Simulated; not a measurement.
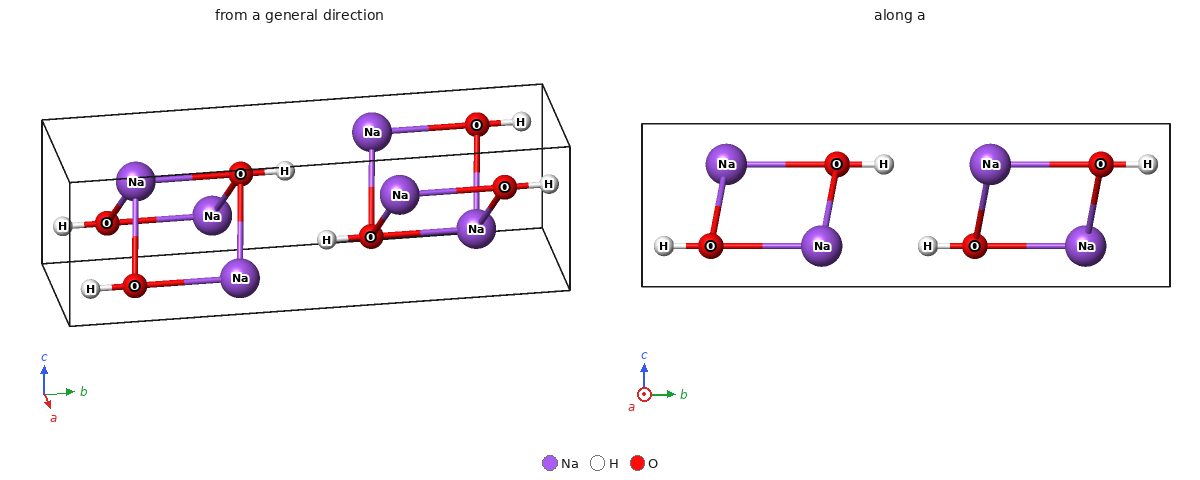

Structure drawing (ball-and-stick), viewed from a general direction and along the a axis. The conventional unit cell is drawn as a box.

Cell parameters: a = 3.367 Å, b = 10.852 Å, c = 3.356 Å, α = 90.00°, β = 90.00°, γ = 90.00°.

Sticks mark H–O up to 1.27 Å, Na–O up to 2.87 Å (cut-off distances).

> Formula?

NaHO. The cell holds 4 Na, 4 H, 4 O, counting shared atoms by their share.

> What lattice type does the structure have?

Base-centred orthorhombic.

> Identify the space group.

Cmcm (No. 63), with Na on 4c, H on 4c and O on 4c.

> How many neighbours does H have, and of what kind?

Each H has one O at about 1.0 Å.

> Describe the bonded network.

The contacts within bonding distance build NaHO layers parallel to (010).

It goes back to a structure listed in the Materials Project. Earlier steps of the study may have refined or changed the cell and positions. It went into a calculation with the program.

Time and hardware: the HSE06 single point behind this (6 atoms in its input) took 20 s of wall time on 4 threads of Intel Xeon Platinum 8259CL (Skylake/Cascade Lake), with a peak memory of 1.1 GiB. The host was shared, and the program was a development build.
